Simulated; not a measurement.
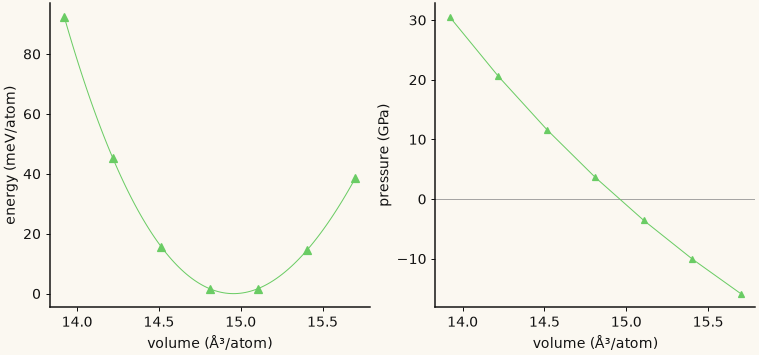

The picture above shows the energy and pressure against volume for Re, space group P6_3/mmc (No. 194).

Cell as given: a = 2.766 Å, b = 2.766 Å, c = 8.939 Å, α = 90.00°, β = 90.00°, γ = 120.00°; 4 atoms.

How it was computed, with an electronic-structure code: plane-wave DFT, no spin polarisation; energies at scaled volumes of the given cell, shape and fractions fixed, counted from the fit's minimum, third-order Birch-Murnaghan fit. Level: PBE.

- k mesh: 11×11×3
- occupations: Fermi–Dirac
- smearing width: 0.05 eV
- potentials: NC
- wave cutoff: 979.6 eV
- density cutoff: 3918 eV

Tabulate the plotted points.

```csv
volume (Å³/atom),energy (meV/atom),pressure (GPa)
13.92,92.31,30.49
14.22,45.27,20.57
14.51,15.62,11.65
14.81,1.62,3.63
15.11,1.70,-3.58
15.40,14.41,-10.05
15.70,38.45,-15.85
```

Limits of the calculation: the atomic fractions, and in a volume scan the shape, are frozen while scaling, which makes layered, chain and framework solids too stiff.

Timing: the PBE equation of state behind this (4 atoms in its input) took 48 s of wall time on 2 threads of Arm Neoverse V1. The host was shared, so the time is rough. The program was a development build.
